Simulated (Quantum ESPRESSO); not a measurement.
**Geometry relaxation, with input and output: Cu (part 2 of 2)**

Continued. System: Cu (P-1, 2 atoms in the cell). Method: Kohn-Sham DFT of a periodic cell, PBEsol with D3, SSSP 1.3 efficiency PBE, no spin polarisation (Quantum ESPRESSO 7.5); cutoff 748.31 eV, 8×8×5 k-mesh, Gaussian smearing of 0.2 eV. The structure derives from a Materials Project entry.

Geometry of the input (Å; fractional positions):
```
-1.3452  1.4798  1.3648
1.3900  -1.4971  1.4299
2.5908  2.8325  0.0289
Cu 0.0090  0.9882  0.0011
Cu 0.4910  0.5118  0.4989
```

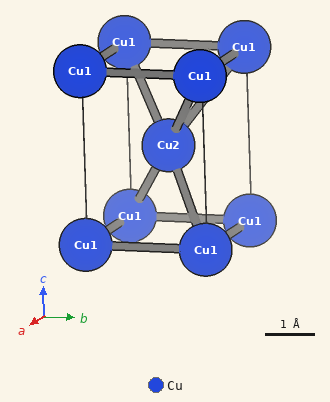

The geometry at step 2 of the log (ball-and-stick view of the cell of the calculation, seen slightly off an axis; atoms are numbered from 1 in the order of the input).

**The program's output, continued**
```
     iteration #  1     ecut=    55.00 Ry     beta= 0.50
     Davidson diagonalization with overlap
     ethr =  1.00E-06,  avg # of iterations =  3.0

     Threshold (ethr) on eigenvalues was too large:
     Diagonalizing with lowered threshold

     Davidson diagonalization with overlap
     ethr =  8.94E-09,  avg # of iterations =  3.4

     total energy              =    -420.88491256 Ry
     estimated scf accuracy    <       0.00000244 Ry

     iteration #  2     ecut=    55.00 Ry     beta= 0.50
     Davidson diagonalization with overlap
     ethr =  1.11E-08,  avg # of iterations =  1.0

     total energy              =    -420.88491146 Ry
     estimated scf accuracy    <       0.00000123 Ry

     iteration #  3     ecut=    55.00 Ry     beta= 0.50
     Davidson diagonalization with overlap
     ethr =  5.58E-09,  avg # of iterations =  1.3

     total energy              =    -420.88491145 Ry
     estimated scf accuracy    <       0.00000003 Ry

     iteration #  4     ecut=    55.00 Ry     beta= 0.50
     Davidson diagonalization with overlap
     ethr =  1.35E-10,  avg # of iterations =  2.0

     total energy              =    -420.88491135 Ry
     estimated scf accuracy    <          7.3E-09 Ry

     iteration #  5     ecut=    55.00 Ry     beta= 0.50
     Davidson diagonalization with overlap
     ethr =  3.32E-11,  avg # of iterations =  2.0

     total energy              =    -420.88491135 Ry
     estimated scf accuracy    <          7.7E-10 Ry

     iteration #  6     ecut=    55.00 Ry     beta= 0.50
     Davidson diagonalization with overlap
     ethr =  3.49E-12,  avg # of iterations =  2.0

     total energy              =    -420.88491135 Ry
     estimated scf accuracy    <          1.5E-10 Ry

     iteration #  7     ecut=    55.00 Ry     beta= 0.50
     Davidson diagonalization with overlap
     ethr =  6.78E-13,  avg # of iterations =  1.3

     total energy              =    -420.88491135 Ry
     estimated scf accuracy    <          2.8E-11 Ry

     iteration #  8     ecut=    55.00 Ry     beta= 0.50
     Davidson diagonalization with overlap
     ethr =  1.25E-13,  avg # of iterations =  2.0

     total energy              =    -420.88491135 Ry
     estimated scf accuracy    <          3.4E-12 Ry

     iteration #  9     ecut=    55.00 Ry     beta= 0.50
     Davidson diagonalization with overlap
     ethr =  1.00E-13,  avg # of iterations =  1.0

     total energy              =    -420.88491135 Ry
     estimated scf accuracy    <          8.5E-14 Ry

     iteration # 10     ecut=    55.00 Ry     beta= 0.50
     Davidson diagonalization with overlap
     ethr =  1.00E-13,  avg # of iterations =  1.0

     End of self-consistent calculation

     Number of k-points >= 100: set verbosity='high' to print the bands.

     the Fermi energy is    14.1098 ev

!    total energy              =    -420.88491135 Ry
     total all-electron energy =     -6614.644444 Ry
     estimated scf accuracy    <          2.6E-14 Ry
     smearing contrib. (-TS)   =      -0.00116351 Ry
     internal energy E=F+TS    =    -420.88374784 Ry

     The total energy is F=E-TS. E is the sum of the following terms:
     one-electron contribution =     -48.27583242 Ry
     hartree contribution      =      58.37822758 Ry
     xc contribution           =     -88.41823342 Ry
     ewald contribution        =    -167.26816693 Ry
     DFT-D3 Dispersion         =      -0.05201377 Ry
     one-center paw contrib.   =    -175.24772889 Ry

     convergence has been achieved in  10 iterations

     Forces acting on atoms (cartesian axes, Ry/au):

     atom    1 type  1   force =     0.00006960    0.00005979    0.00081247
     atom    2 type  1   force =    -0.00006960   -0.00005979   -0.00081247

     Total force =     0.001156     Total SCF correction =     0.000001
     Energy error            =      1.8E-05 Ry
     Gradient error          =      8.1E-04 Ry/Bohr

     number of scf cycles    =   3
     number of bfgs steps    =   2

     energy             old  =    -420.8848934026 Ry
     energy             new  =    -420.8849113511 Ry

     CASE: energy            _new < energy            _old

     new trust radius        =       0.0014108693 bohr
     new conv_thr            =            1.8E-14 Ry

ATOMIC_POSITIONS (crystal)
Cu               0.0104141540        0.9894256489       -0.0002619618
Cu               0.4895858460        0.5105743511        0.5002619618

     NEW-OLD atomic charge density approx. for the potential

     Self-consistent Calculation

     iteration #  1     ecut=    55.00 Ry     beta= 0.50
     Davidson diagonalization with overlap
     ethr =  1.00E-06,  avg # of iterations =  2.0

     Threshold (ethr) on eigenvalues was too large:
     Diagonalizing with lowered threshold

     Davidson diagonalization with overlap
     ethr =  2.57E-10,  avg # of iterations =  4.1

     total energy              =    -420.88491295 Ry
     estimated scf accuracy    <       0.00000005 Ry

     iteration #  2     ecut=    55.00 Ry     beta= 0.50
     Davidson diagonalization with overlap
     ethr =  2.26E-10,  avg # of iterations =  1.0

     total energy              =    -420.88491290 Ry
     estimated scf accuracy    <       0.00000002 Ry

     iteration #  3     ecut=    55.00 Ry     beta= 0.50
     Davidson diagonalization with overlap
     ethr =  9.86E-11,  avg # of iterations =  1.7

     total energy              =    -420.88491290 Ry
     estimated scf accuracy    <          8.9E-10 Ry

     iteration #  4     ecut=    55.00 Ry     beta= 0.50
     Davidson diagonalization with overlap
     ethr =  4.04E-12,  avg # of iterations =  2.0

     total energy              =    -420.88491289 Ry
     estimated scf accuracy    <          2.1E-10 Ry

     iteration #  5     ecut=    55.00 Ry     beta= 0.50
     Davidson diagonalization with overlap
     ethr =  9.46E-13,  avg # of iterations =  2.0

     total energy              =    -420.88491289 Ry
     estimated scf accuracy    <          2.5E-11 Ry

     iteration #  6     ecut=    55.00 Ry     beta= 0.50
     Davidson diagonalization with overlap
     ethr =  1.16E-13,  avg # of iterations =  2.0

     total energy              =    -420.88491289 Ry
     estimated scf accuracy    <          2.5E-12 Ry

     iteration #  7     ecut=    55.00 Ry     beta= 0.50
     Davidson diagonalization with overlap
     ethr =  1.00E-13,  avg # of iterations =  1.0

     total energy              =    -420.88491289 Ry
     estimated scf accuracy    <          5.0E-13 Ry

     iteration #  8     ecut=    55.00 Ry     beta= 0.50
     Davidson diagonalization with overlap
     ethr =  1.00E-13,  avg # of iterations =  1.0

     total energy              =    -420.88491289 Ry
     estimated scf accuracy    <          7.3E-14 Ry

     iteration #  9     ecut=    55.00 Ry     beta= 0.50
     Davidson diagonalization with overlap
     ethr =  1.00E-13,  avg # of iterations =  1.0

     End of self-consistent calculation

     Number of k-points >= 100: set verbosity='high' to print the bands.

     the Fermi energy is    14.1097 ev

!    total energy              =    -420.88491289 Ry
     total all-electron energy =     -6614.644445 Ry
     estimated scf accuracy    <          2.3E-15 Ry
     smearing contrib. (-TS)   =      -0.00116485 Ry
     internal energy E=F+TS    =    -420.88374805 Ry

     The total energy is F=E-TS. E is the sum of the following terms:
     one-electron contribution =     -48.27576584 Ry
     hartree contribution      =      58.37820742 Ry
     xc contribution           =     -88.41823449 Ry
     ewald contribution        =    -167.26821369 Ry
     DFT-D3 Dispersion         =      -0.05201333 Ry
     one-center paw contrib.   =    -175.24772812 Ry

     convergence has been achieved in   9 iterations

     Forces acting on atoms (cartesian axes, Ry/au):

     atom    1 type  1   force =     0.00026611    0.00024993    0.00051748
     atom    2 type  1   force =    -0.00026611   -0.00024993   -0.00051748

     Total force =     0.000896     Total SCF correction =     0.000000
     Energy error            =      1.5E-06 Ry
     Gradient error          =      5.2E-04 Ry/Bohr

     number of scf cycles    =   4
     number of bfgs steps    =   3

     energy             old  =    -420.8849113511 Ry
     energy             new  =    -420.8849128940 Ry

     CASE: energy            _new < energy            _old

     new trust radius        =       0.0018813793 bohr
     new conv_thr            =            1.0E-14 Ry

ATOMIC_POSITIONS (crystal)
Cu               0.0107705897        0.9897787997       -0.0002419250
Cu               0.4892294103        0.5102212003        0.5002419250

     NEW-OLD atomic charge density approx. for the potential

     Self-consistent Calculation

     iteration #  1     ecut=    55.00 Ry     beta= 0.50
     Davidson diagonalization with overlap
     ethr =  1.00E-06,  avg # of iterations =  2.0

     Threshold (ethr) on eigenvalues was too large:
     Diagonalizing with lowered threshold

     Davidson diagonalization with overlap
     ethr =  4.18E-10,  avg # of iterations =  3.8

     total energy              =    -420.88491430 Ry
     estimated scf accuracy    <       0.00000005 Ry

     iteration #  2     ecut=    55.00 Ry     beta= 0.50
     Davidson diagonalization with overlap
     ethr =  2.30E-10,  avg # of iterations =  1.1

     total energy              =    -420.88491420 Ry
     estimated scf accuracy    <       0.00000002 Ry

     iteration #  3     ecut=    55.00 Ry     beta= 0.50
     Davidson diagonalization with overlap
     ethr =  8.37E-11,  avg # of iterations =  2.0

     total energy              =    -420.88491420 Ry
     estimated scf accuracy    <          6.5E-10 Ry

     iteration #  4     ecut=    55.00 Ry     beta= 0.50
     Davidson diagonalization with overlap
     ethr =  2.97E-12,  avg # of iterations =  2.0

     total energy              =    -420.88491420 Ry
     estimated scf accuracy    <          1.4E-10 Ry

     iteration #  5     ecut=    55.00 Ry     beta= 0.50
     Davidson diagonalization with overlap
     ethr =  6.58E-13,  avg # of iterations =  2.0

     total energy              =    -420.88491420 Ry
     estimated scf accuracy    <          1.3E-11 Ry

     iteration #  6     ecut=    55.00 Ry     beta= 0.50
     Davidson diagonalization with overlap
     ethr =  1.00E-13,  avg # of iterations =  1.5

     total energy              =    -420.88491420 Ry
     estimated scf accuracy    <          3.0E-12 Ry

     iteration #  7     ecut=    55.00 Ry     beta= 0.50
     Davidson diagonalization with overlap
     ethr =  1.00E-13,  avg # of iterations =  1.0

     total energy              =    -420.88491420 Ry
     estimated scf accuracy    <          4.7E-13 Ry

     iteration #  8     ecut=    55.00 Ry     beta= 0.50
     Davidson diagonalization with overlap
     ethr =  1.00E-13,  avg # of iterations =  1.0

     total energy              =    -420.88491420 Ry
     estimated scf accuracy    <          4.2E-14 Ry

     iteration #  9     ecut=    55.00 Ry     beta= 0.50
     Davidson diagonalization with overlap
     ethr =  1.00E-13,  avg # of iterations =  1.0

     End of self-consistent calculation

     Number of k-points >= 100: set verbosity='high' to print the bands.

     the Fermi energy is    14.1097 ev

!    total energy              =    -420.88491420 Ry
     total all-electron energy =     -6614.644446 Ry
     estimated scf accuracy    <          1.4E-15 Ry
     smearing contrib. (-TS)   =      -0.00116685 Ry
     internal energy E=F+TS    =    -420.88374735 Ry

     The total energy is F=E-TS. E is the sum of the following terms:
     one-electron contribution =     -48.27550755 Ry
     hartree contribution      =      58.37809421 Ry
     xc contribution           =     -88.41823467 Ry
     ewald contribution        =    -167.26835938 Ry
     DFT-D3 Dispersion         =      -0.05201291 Ry
     one-center paw contrib.   =    -175.24772705 Ry

     convergence has been achieved in   9 iterations

     Forces acting on atoms (cartesian axes, Ry/au):

     atom    1 type  1   force =     0.00023905    0.00023278    0.00012154
     atom    2 type  1   force =    -0.00023905   -0.00023278   -0.00012154

     Total force =     0.000502     Total SCF correction =     0.000000
     Energy error            =      1.3E-06 Ry
     Gradient error          =      2.4E-04 Ry/Bohr

     bfgs converged in   5 scf cycles and   4 bfgs steps
     (criteria: energy <  1.0E-05 Ry, force <  4.0E-04 Ry/Bohr)

     End of BFGS Geometry Optimization

     Final energy             =    -420.8849142020 Ry

     File ./tmp/pwscf.bfgs deleted, as requested
Begin final coordinates

ATOMIC_POSITIONS (crystal)
Cu               0.0107705897        0.9897787997       -0.0002419250
Cu               0.4892294103        0.5102212003        0.5002419250
End final coordinates

=------------------------------------------------------------------------------=
   JOB DONE.
=------------------------------------------------------------------------------=
```

**Trajectory as extended XYZ (Å, eV, eV/Å), 5 frames, from step=0 to step=4**
```
2
Lattice="-1.3452 1.4798 1.3648 1.3900 -1.4971 1.4299 2.5908 2.8325 0.0289" Properties=species:S:1:pos:R:3:forces:R:3 step=0 energy=-5726.43015
Cu    1.3643   -1.4630    1.4254   -0.0862  -0.0816   0.0571
Cu    1.3435    1.3736    1.4163    0.0862   0.0816  -0.0571
2
Lattice="-1.3452 1.4798 1.3648 1.3900 -1.4971 1.4299 2.5908 2.8325 0.0289" Properties=species:S:1:pos:R:3:forces:R:3 step=1 energy=-5726.43070
Cu    1.3626   -1.4647    1.4265   -0.0424  -0.0402   0.0418
Cu    1.3452    1.3753    1.4151    0.0424   0.0402  -0.0418
2
Lattice="-1.3452 1.4798 1.3648 1.3900 -1.4971 1.4299 2.5908 2.8325 0.0289" Properties=species:S:1:pos:R:3:forces:R:3 step=2 energy=-5726.43094
Cu    1.3608   -1.4664    1.4283    0.0018   0.0015   0.0209
Cu    1.3470    1.3770    1.4134   -0.0018  -0.0015  -0.0209
2
Lattice="-1.3452 1.4798 1.3648 1.3900 -1.4971 1.4299 2.5908 2.8325 0.0289" Properties=species:S:1:pos:R:3:forces:R:3 step=3 energy=-5726.43096
Cu    1.3606   -1.4666    1.4290    0.0068   0.0064   0.0133
Cu    1.3472    1.3771    1.4127   -0.0068  -0.0064  -0.0133
2
Lattice="-1.3452 1.4798 1.3648 1.3900 -1.4971 1.4299 2.5908 2.8325 0.0289" Properties=species:S:1:pos:R:3:forces:R:3 step=4 energy=-5726.43098
Cu    1.3607   -1.4665    1.4300    0.0061   0.0060   0.0031
Cu    1.3471    1.3771    1.4117   -0.0061  -0.0060  -0.0031
```

**Key numbers**

```csv
quantity,value
outcome,converged
space group (tolerance 0.01 Å),P-1 (2)
electrons treated,22
free energy,−5726.4310 eV
gap on the k-point mesh,none (metallic)
final volume,21.60 Å³
largest force (length of the vector) at the end,0.009 eV/Å
final cell,"a = 2.421 Å, b = 2.494 Å, c = 3.839 Å, α = 93.58°, β = 85.40°, γ = 110.70°"
hardware,"1 thread of Intel Xeon (Sapphire Rapids), 16 GiB of memory available, shared host"
wall time,3 min
peak memory,0.15 GiB
```

**Notes**

Settings noted for this run: mixing_mode set to TF; conv_thr set to 1e-12; nosym set to true. Further notes kept with the run: potentials made for another functional. Points of doubt noted for this run: coarse mesh; potentials made for another functional.
